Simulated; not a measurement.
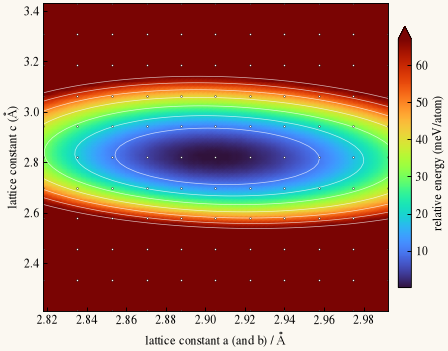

BeB₂ (P6/mmm, No. 191; 3 atoms in the cell). The energy is mapped over the lattice constants a and c of the conventional cell. The first coordinate is: lattice constant a (and b); the second: lattice constant c. Nothing is relaxed (symmetry fixes all fractional coordinates). The scan uses an 11 × 11 grid. Energies are in meV/atom, from the lowest grid point. The calculation used DFT PBE+D3(BJ), scalar-relativistic, plane waves, PAW. Settings: cutoff 520 eV, k-mesh 15×15×14 in the order of the run's cell vectors, gaussian smearing 0.15 eV, no spin polarisation.

Drawn: a smooth colour map with a few white contour lines, dots at the grid points, one colour for all values above the top of the scale. Between grid points the surface is interpolated.

### Estimate the position of the minimum and the force constants in these coordinates.

The interpolated minimum is at lattice constant a (and b) ≈ 2.905 Å, lattice constant c ≈ 2.821 Å. The curvatures there are about 23 eV/Å² and 4.9 eV/Å², with a cross term of about 0.8 eV/Å² (per cell of 3 atoms). Round the minimum the two coordinates are weakly coupled (coupling 0.07 in units of the two stiffnesses).

The run behind this (3 atoms in its input) took 5 min of wall time on one thread of Arm Neoverse V2. Launch command: `dft run input.yaml --threads 1 --pin off --max-ram 2048MiB --backend cpu --events-out ev --progress --plain --runs-dir out`. The host was shared, and the program was a development build.
